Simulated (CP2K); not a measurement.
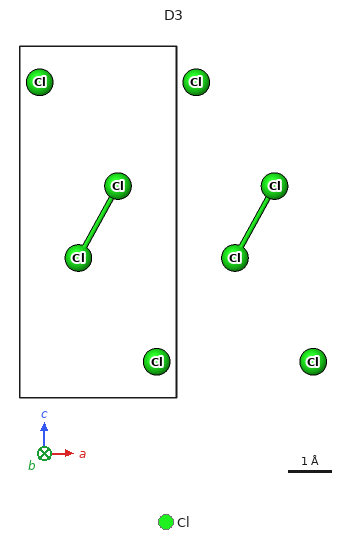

Crystalline Cl (set up in Cmce), relaxed (cell and atoms) with several dispersion corrections. The picture shows the result with D3. The picture is a ball-and-stick view of the cell of the calculation, repeated 2 × 1 × 1 with one cell outlined, seen along the b axis.

Computed with CP2K 2026.2: revPBE GTH-PBE with UZH-DZVP basis. Set-up: k-point mesh 6 × 6 × 3; occupations fermi-dirac; smearing width 0.05 eV; optimiser BFGS; no spin polarisation.

```json
{"dispersion correction": "D3", "volume (Å³/atom)": "29.024", "a (Å)": "3.865", "b (Å)": "3.865", "c (Å)": "8.211"}
{"dispersion correction": "D4", "volume (Å³/atom)": "26.214", "a (Å)": "3.765", "b (Å)": "3.770", "c (Å)": "8.034"}
{"dispersion correction": "D3(BJ)", "volume (Å³/atom)": "?", "a (Å)": "?", "b (Å)": "?", "c (Å)": "?"}
{"dispersion correction": "D3(BJ)+ATM", "volume (Å³/atom)": "27.034", "a (Å)": "3.810", "b (Å)": "3.814", "c (Å)": "8.074"}
```

**Estimate the missing row from the others, and compare with the calculation.**

With D3(BJ) the volume falls between D4 (26.214) and D3(BJ)+ATM (27.034). The calculation gives 26.855 Å³/atom (a = 3.800 Å, b = 3.804 Å, c = 8.066 Å). In order of volume: D4 < D3(BJ) < D3(BJ)+ATM < D3; the spread is 10.7 %.

Whether another phase lies lower wasn't checked.

Timing: 4 timed runs behind this (inputs of 4 atoms) took 36 s to 2.3 min of wall time each, on 4 MPI ranks of Intel Xeon Platinum 8488C (Sapphire Rapids). For example: revPBE+D3 cell relaxation, 36 s; revPBE+D4 cell relaxation, 88 s; revPBE+D3(BJ) cell relaxation, 93 s. The times give a sense of scale, and aren't a controlled comparison. The hosts were shared, so the times are rough.
